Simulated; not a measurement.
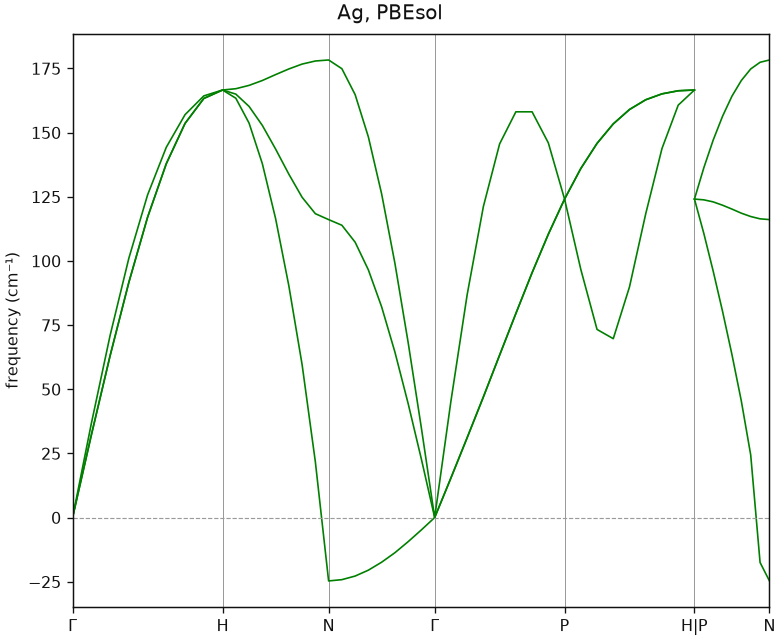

The picture above shows the phonon dispersion along Γ–H–N–Γ–P–H|P–N for Ag, space group Im-3m (No. 229). Imaginary frequencies are drawn as negative.

Structure:
```
Ag
1.0
    -1.61270    1.61270    1.61270
     1.61270   -1.61270    1.61270
     1.61270    1.61270   -1.61270
Ag
1
Direct
  0.00000 0.00000 0.00000
```

Computed with an electronic-structure code: harmonic phonon frequencies at points of high symmetry, interpolated from the force constants of a q mesh with the long-range term in polar insulators, imaginary frequencies are negative; plane waves with PAW datasets, Γ-centred k mesh. Level: PBEsol, no spin polarisation.

```
       setting            value
   wave cutoff           420 eV
        k mesh         20×20×20
   occupations      Fermi–Dirac
smearing width          0.15 eV
      pressure            0 GPa
 phonon method  linear response
        q mesh            2×2×2
```

This calculation gives: highest frequency on the path 178.3 cm⁻¹, lowest frequency at P 124.1 cm⁻¹ and lowest frequency on the path 24.7i cm⁻¹.

Now the cell is expanded by 2.0 % in volume, to 17.11 Å³/atom. How do these quantities change?

The highest frequency on the path falls from 178.3 to 168.9 cm⁻¹ (−5.3 %), the lowest frequency at P falls from 124.1 to 117.6 cm⁻¹ (−5.2 %) and the lowest frequency on the path goes from 24.7i to 25.2i cm⁻¹. The shift of the highest frequency on the path amounts to a Grüneisen parameter of 2.74. Both cells are dynamically unstable.

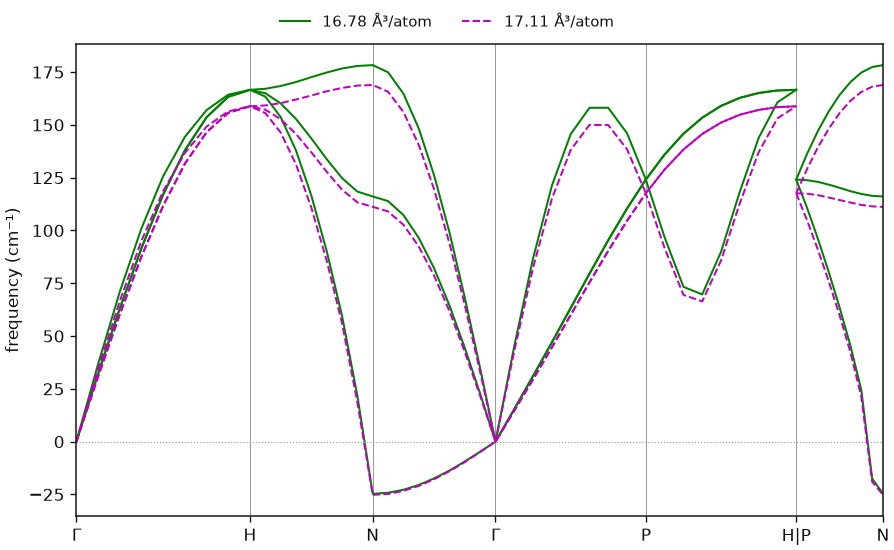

The two results together.

For both, limits of the calculation: levels loosely converged; metal sensitive to the k mesh; vibrations at or below zero.

Of two timed runs behind this (PBEsol phonon), the shorter took 35 s of wall time and the longer 37 s, on one thread of AMD EPYC 9R45 (Zen 5). Launch command: `dft run input.yaml --threads 1 --pin off --max-ram 3072MiB --backend cpu --events-out ev --progress --plain --runs-dir out`. The hosts were shared, so the times are rough. The program was a development build.
